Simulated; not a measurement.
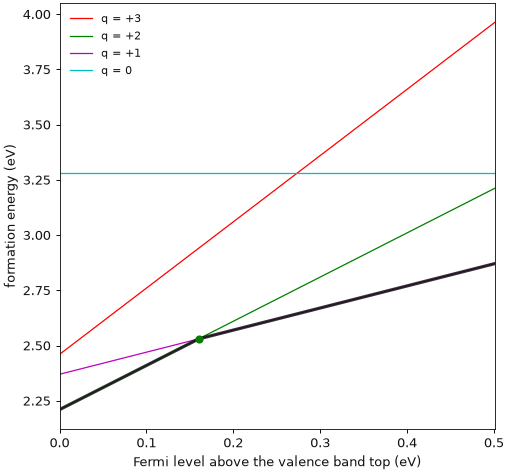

Caption: Formation energy of each charge state against the Fermi level for interstitial (added P) in InP. The thick line follows the lowest charge state; the axis spans the host's computed gap.

The stable charge changes at 0.16 eV (+2/+1) above the valence band top. Of the charges run, the lowest is +2 at the valence band top, +1 at mid-gap and +1 at the conduction band bottom, 0.50 eV higher. With the Fermi level at mid-gap the formation energy is 2.6 eV against the elements' standard states.

How it was computed, with an electronic-structure code: charge states of a point defect in a periodic supercell, each relaxed, energies over the elements' standard states with the Fermi level at the host's valence band top, point-charge and potential alignment terms added, no band filling term, levels over that top; plane waves with PAW datasets; energies extrapolated to zero smearing. Level: PBE, allowed.

```tsv
setting	value
host atoms in supercell	36
wave cutoff	420 eV
k mesh	2×2×2
occupations	Gaussian
smearing width	0.01 eV
k shift	(0.5, 0.5, 0.5) (mesh steps)
start displacement	0.06 Å
defect kind	interstitial
added element	P
defect place	(0, 0, 0.1786) (fraction of the host cell vector)
host gap	0.501 eV
static dielectric xx yy zz	(13.9, 13.9, 14.91)
```

Structure:
```
CELL_PARAMETERS angstrom
4.20630 0.00000 0.00000
-2.10310 3.64270 0.00000
0.00000 0.00000 6.90510
ATOMIC_POSITIONS crystal
In 0.66667 0.33333 0.50020
In 0.33333 0.66667 0.00020
P 0.66667 0.33333 0.87480
P 0.33333 0.66667 0.37480
```

Limits of the calculation: a crossing between the sampled k points may be missed; charged cell in a neutralising background; coarse k mesh; fractional moment from partly filled bands; narrow smearing for a metal; random start near the defect, other minima possible; small supercell.

Wall times: PBE single point (36 atoms), 18 s on 4 threads of Intel Xeon Platinum 8175M (Skylake/Cascade Lake); PBE relaxation (4 runs, 37 atoms), 3.2 to 14 min each on 4 threads of Arm Neoverse V1. Launch command: `dft run input.yaml --threads 4 --pin off --max-ram 10240MiB --backend cpu --events-out ev --progress --plain --runs-dir out`. The times give a sense of scale, and aren't a controlled comparison. The machines were shared, so the times are rough. The program was a development build.
